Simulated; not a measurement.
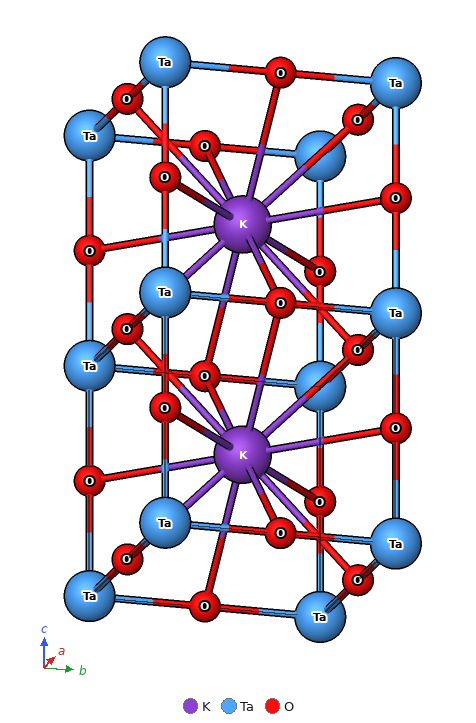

View from a general direction, drawn as a ball-and-stick model. The simulation cell (solid box) is repeated to 1×1×2 cells.

Input for the calculation:
```yaml
crystal:
  lattice:
    - [4.2874225, 0.0, 0.0]
    - [0.0, 3.9883, 0.0]
    - [0.0, 0.0, 3.9883]
  atoms:
    - { symbol: K, position: [0.5, 0.5, 0.5] }
    - { symbol: Ta, position: [0.0, 0.0, 0.0] }
    - { symbol: O, position: [0.5, 0.0, 0.0] }
    - { symbol: O, position: [0.0, 0.5, 0.0] }
    - { symbol: O, position: [0.0, 0.0, 0.5] }
basis:
  ecutwfc: 420
kpoints:
  mp_grid: { grid: [8, 8, 8] }
hamiltonian:
  xc: pbe
scf:
  occupations: { method: gaussian, width: 0.05 }
output:
  forces: true
  stress: true
  eigenvalues: true
  write_density: true
  write_potential: true
  elf: true
  volumetric_format: npy
```
Run as:
```sh
dft run input.yaml --threads 1 --pin off --max-ram 2560MiB --backend cpu --events-out ev --progress --plain --runs-dir out
```

Method: DFT PBE, scalar-relativistic, plane waves, PAW; a basis cut at 420 eV, k-grid 8×8×8, Gaussian smearing of 0.05 eV, no spin polarisation.

> Is it conducting or gapped at this level?

A semiconductor at this level, with a gap of 1.96 eV on the k-mesh (the true edges may lie between mesh points, so the gap can be somewhat smaller).

> Which way would the volume go on relaxing?

The computed pressure is -6.1 GPa (stretched: it would shrink). The stress isn't hydrostatic: its largest component is 18.3 GPa in size.

The initial geometry was a measured structure from the Crystallography Open Database. The cell was then strained or its atoms displaced on purpose. A calculation with the program used it as input.

At this level of theory the run's own cell isn't at rest (stretched, at -6 GPa), so its distances can differ from those at equilibrium, the more so the softer the solid.

Timing: the PBE single point behind this (5 atoms in its input) needed 9.8 s of wall time on one thread of Arm Neoverse V1, with a peak memory of 0.38 GiB. The host was shared, and the program was a development build.
